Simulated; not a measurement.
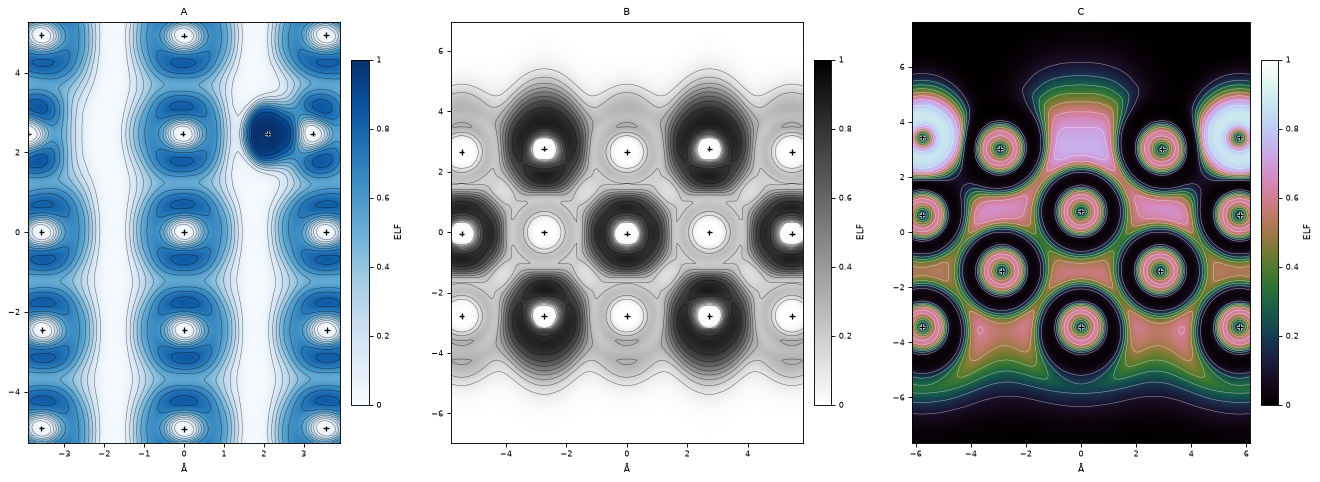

The ELF of 3 systems, each on a plane through atoms (crosses mark nuclei in the plane).

All numbers below come from DFT PBE+D3(BJ), scalar-relativistic, plane waves, PAW.

System 1: InP (slab), the (11̄0) plane of the calculation cell, a cut from vacuum to vacuum. 

```xyz
24
Lattice="7.7337 0.0000 0.0000 0.0000 7.7337 0.0000 0.0000 0.0000 21.4686" Properties=species:S:1:pos:R:3 pbc="T T T"
In    1.9334    1.9334    8.0001
In    1.9334    5.8003    8.0001
In    5.8003    1.9334    8.0001
In    5.8003    5.8003    8.0001
P     3.8669    3.8669    8.0001
P     3.8669    0.0000    8.0001
P     0.0000    3.8669    8.0001
P     0.0000    0.0000    8.0001
In    3.8669    3.8669   10.7622
In    3.8669    0.0000   10.7622
In    0.0000    3.8669   10.7622
In    0.0000    0.0000   10.7622
P     5.8003    5.8003   10.7201
P     5.8003    1.9334   10.7201
P     1.9334    5.8003   10.7201
P     1.9334    1.9334   10.7201
In    5.8003    5.8003   13.4183
In    5.8003    1.9334   13.4183
In    1.9334    5.8003   13.4183
In    1.9334    1.9334   13.4183
P     0.0000    0.0000   13.5355
P     0.0000    3.8669   13.5355
P     3.8669    0.0000   13.5355
P     3.8669    3.8669   13.5355
```

System 2: HC32 (cell with a defect), the (011̄) plane of the calculation cell. Computed without spin polarisation.

```
C H
1.0
     0.00000    0.00000    7.13485
     1.23237    6.40358    3.56743
    -6.16185    2.13453    3.56743
C H
32 1
Direct
  0.99391 0.33596 0.67216
  0.49666 0.33497 0.67386
  0.24923 0.58504 0.92235
  0.74584 0.58379 0.92434
  0.87412 0.20908 0.04694
  0.37170 0.21080 0.04675
  0.12569 0.45972 0.29715
  0.62509 0.45791 0.29897
  0.87241 0.71012 0.54607
  0.37328 0.70993 0.54779
  0.11886 0.95998 0.79689
  0.57546 0.95924 0.79763
  0.99976 0.83452 0.17183
  0.49710 0.83254 0.17308
  0.24515 0.08472 0.42092
  0.74865 0.08301 0.42190
  0.12153 0.29361 0.46327
  0.62169 0.29218 0.46470
  0.37470 0.54367 0.71466
  0.86960 0.54246 0.71406
  0.99347 0.16850 0.83915
  0.48837 0.17262 0.84034
  0.25077 0.41878 0.08894
  0.75045 0.41673 0.09012
  0.00163 0.66794 0.33809
  0.50044 0.66675 0.34014
  0.24426 0.91772 0.58837
  0.74451 0.91654 0.58424
  0.12146 0.79329 0.96359
  0.61593 0.78847 0.96841
  0.36925 0.04281 0.21442
  0.87616 0.04222 0.21320
  0.41725 0.95983 0.79693
```

System 3: Na8Cl (slab), the (11̄0) plane of the calculation cell, a cut from vacuum to vacuum. 

```
CELL_PARAMETERS angstrom
8.15590 0.00000 0.00000
0.00000 8.15590 0.00000
0.00000 0.00000 24.11692
ATOMIC_POSITIONS crystal
Na 0.25000 0.75000 0.33172
Na 0.25000 0.25000 0.33172
Na 0.75000 0.75000 0.33172
Na 0.75000 0.25000 0.33172
Na 0.50000 0.50000 0.41626
Na 0.50000 0.00000 0.41626
Na 0.00000 0.50000 0.41626
Na 0.00000 0.00000 0.41626
Na 0.74959 0.24986 0.50011
Na 0.74977 0.75003 0.50561
Na 0.25029 0.25001 0.50011
Na 0.25026 0.74995 0.50562
Na 0.00078 0.01143 0.60031
Na 0.99979 0.48939 0.60013
Na 0.49978 0.00987 0.59997
Na 0.49992 0.48939 0.60005
Cl 0.74879 0.25011 0.61722
Cl 0.25015 0.24957 0.61723
```

Match each panel to its system.

Panel A is system 2, HC32: the plane holds C and H. C–H (1.13 Å): the ELF climbs to about 1 towards the hydrogen, as it does in any bond to H (an ordinary covalent bond to hydrogen). Panel B is system 1, InP: the plane holds In and P. In–P (2.72 Å): the ELF peaks at about 0.90 in the valence shell of P, 0.9 Å from its nucleus, and is about 0.45 at the midpoint. Panel C is system 3, Na8Cl: the plane holds Na and Cl. Na–Cl (2.82 Å): the ELF peaks at about 0.85 in the valence shell of Cl, 0.8 Å from its nucleus, and falls to about 0 next to Na: an ionic contact with no shared pair.

Timing: 3 timed runs behind this (PBE+D3(BJ) relaxation; inputs of 18 to 33 atoms) needed 69 s to 6.8 min of wall time each, on 4 threads of Arm Neoverse V1 or Intel Xeon Platinum 8488C (Sapphire Rapids). Launch command of the longest: `dft run input.yaml --threads 4 --pin off --max-ram 8192MiB --backend cpu --events-out ev --progress --plain --runs-dir out`. The hosts were shared with other jobs. The program was a development build.
